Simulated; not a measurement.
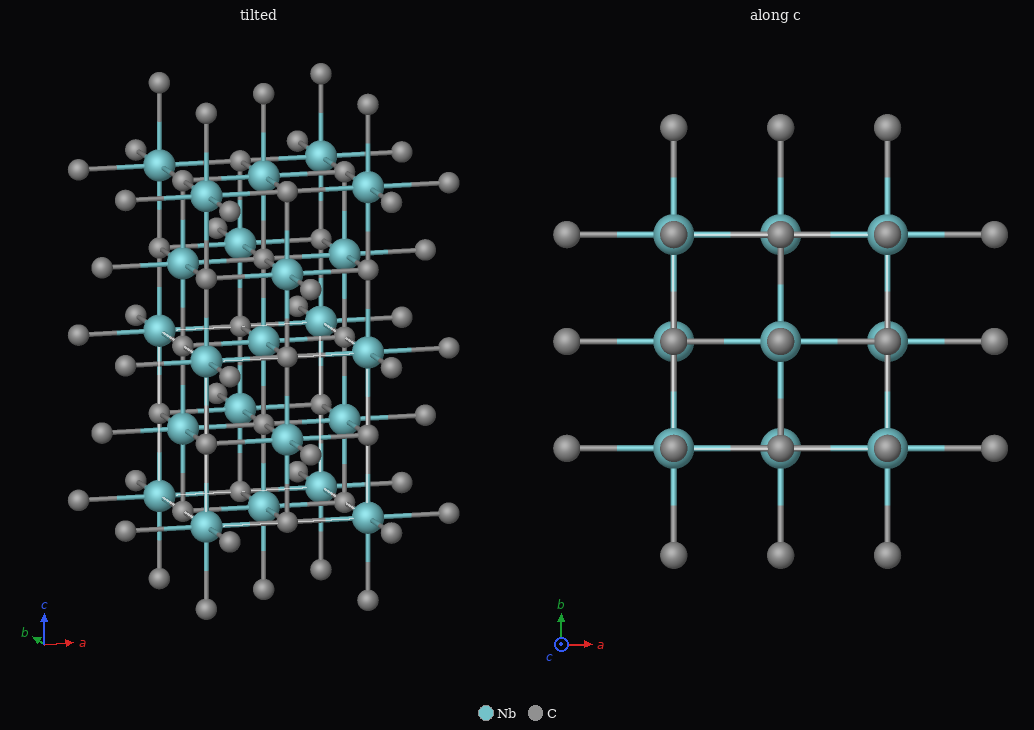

A ball-and-stick picture of a crystal structure, seen slightly off an axis and along the c axis. A 1×1×2 array of cells is drawn; the conventional unit cell has the solid edges. Some neighbours outside the box are added. Cell: a = 4.400 Å, b = 4.400 Å, c = 4.400 Å, α = 90.00°, β = 90.00°, γ = 90.00°.

What does the picture show?

Composition: NbC. Space group Fm-3m (No. 225), lattice face-centred cubic. Among the common structure types it is rock salt (NaCl type). In the cell are 4 Nb, 4 C, which makes 4 formula units. Each Nb atom is coordinated by six C in an octahedral arrangement at about 2.2 Å. Each C has six Nb in an octahedral arrangement at about 2.2 Å. Not all metal-metal contacts are counted. The bonds build a three-dimensional framework.

The structure was taken from a structure as deposited in the Crystallography Open Database. Earlier steps of the study may have refined or changed the cell and positions. It went into a calculation with the program.

At this level of theory the cell isn't at rest (compressed, at 19 GPa), so its distances can differ from those at equilibrium, the more so the softer the solid.

Time and hardware: the run behind this (2 atoms in its input) took 21 s of wall time on one thread (processor not recorded). The program was a development build.
